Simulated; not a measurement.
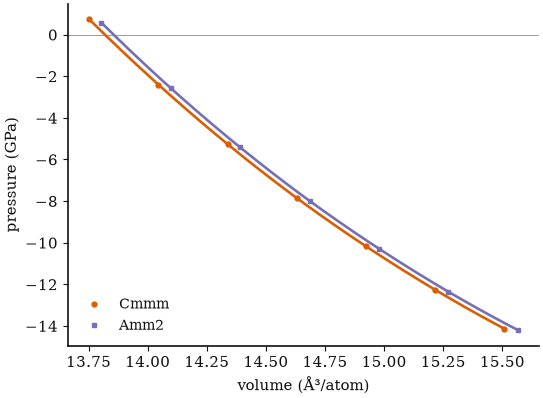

Plotted: pressure against volume, with one curve for each structure, for TiSi.

How it was computed, with an electronic-structure code: all-electron LAPW DFT, no spin polarisation; energies at scaled volumes of the given cell, shape and fractions fixed, counted from the fit's minimum, third-order Birch-Murnaghan fit. Level: LDA.

```csv
setting,value
occupations,Fermi–Dirac
smearing width,0.05 eV
potentials,"all electron LAPW, scalar relativistic"
```

Settings that differ: Cmmm: k mesh 10×10×7; Amm2: k mesh 7×10×10.

The numbers behind the figure:

Cmmm:
```csv
volume (Å³/atom),pressure (GPa)
13.75,0.74
14.04,-2.40
14.34,-5.26
14.63,-7.85
14.92,-10.17
15.22,-12.26
15.51,-14.13
```

Amm2:
```csv
volume (Å³/atom),pressure (GPa)
13.80,0.58
14.10,-2.57
14.39,-5.42
14.68,-7.99
14.98,-10.29
15.27,-12.36
15.57,-14.20
```

Note: the fit and the printed pressures may not fully agree, or the minimum may lie near the end of the range (Amm2); the atomic fractions, and in a volume scan the shape, are frozen while scaling, which makes layered, chain and framework solids too stiff.

Time and hardware: of two timed runs behind this (LDA equation of state; inputs of 2 atoms), the shorter took 76 s of wall time and the longer 11 min, on one thread of Intel Xeon Platinum 8488C (Sapphire Rapids) or Intel Xeon at 2.5 GHz (Skylake/Cascade Lake). The hosts were shared, and the program was a development build.
